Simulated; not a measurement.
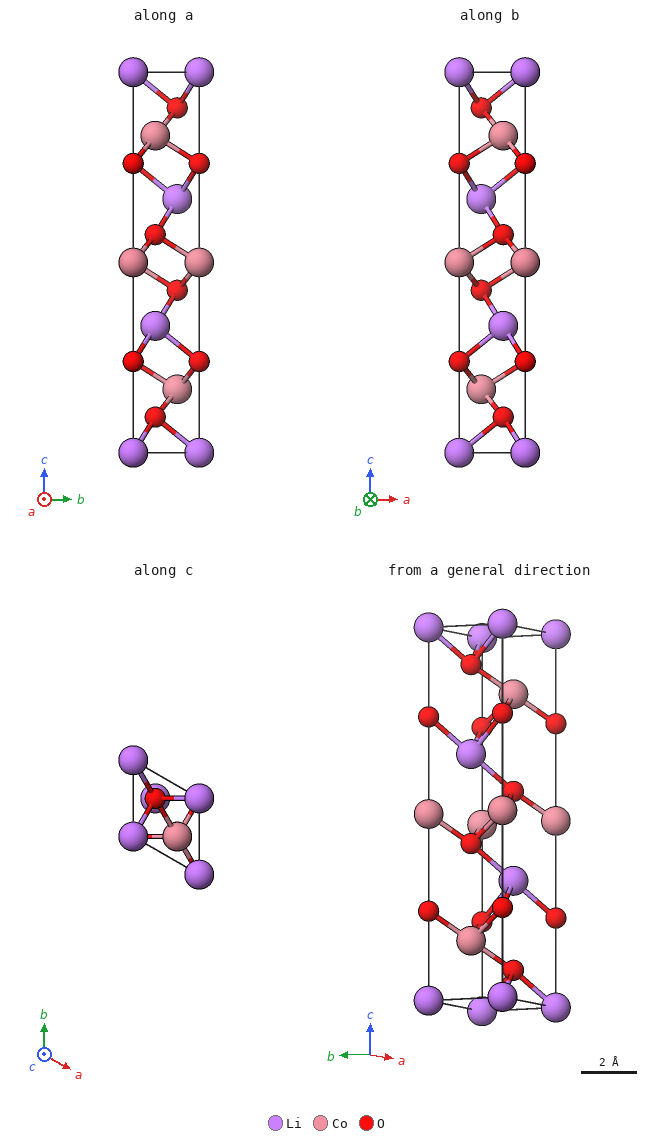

Ball-and-stick drawing of the structure, looking along the a axis, along the b axis, along the c axis and from a general direction. The parallelepiped is the conventional unit cell.

Cell constants: a = 2.815 Å, b = 2.815 Å, c = 14.052 Å, α = 90.00°, β = 90.00°, γ = 120.00°.

Contacts drawn as bonds: Co–O up to 2.42 Å, Li–O up to 2.52 Å (cut-off distances).

Q: What composition does the cell have?

A: LiCoO₂. The cell holds 3 Li, 3 Co, 6 O, counting shared atoms by their share.

Q: To which lattice type does it belong?

A: Rhombohedral (trigonal R) lattice; the crystal system is trigonal.

Q: Which of the 230 space groups is it?

A: R-3m (No. 166), with Li on 3a, Co on 3b and O on 6c.

Q: What structure family is shown?

A: Α-NaFeO₂ type.

Q: Describe the bonded network.

A: With all bonds counted the structure is a three-dimensional framework. Leaving out the bonds to Li, what remains is CoO2 layers parallel to (001).

It goes back to a measured structure from the Crystallography Open Database. A calculation with the program used it as input.

At this level of theory the cell isn't at rest (compressed, at 4 GPa), so its distances can differ from those at equilibrium, the more so the softer the solid.

Time and hardware: the run behind this (8 atoms in its input) needed 12 s (wall time) on 2 threads (processor not recorded). The program was a development build.
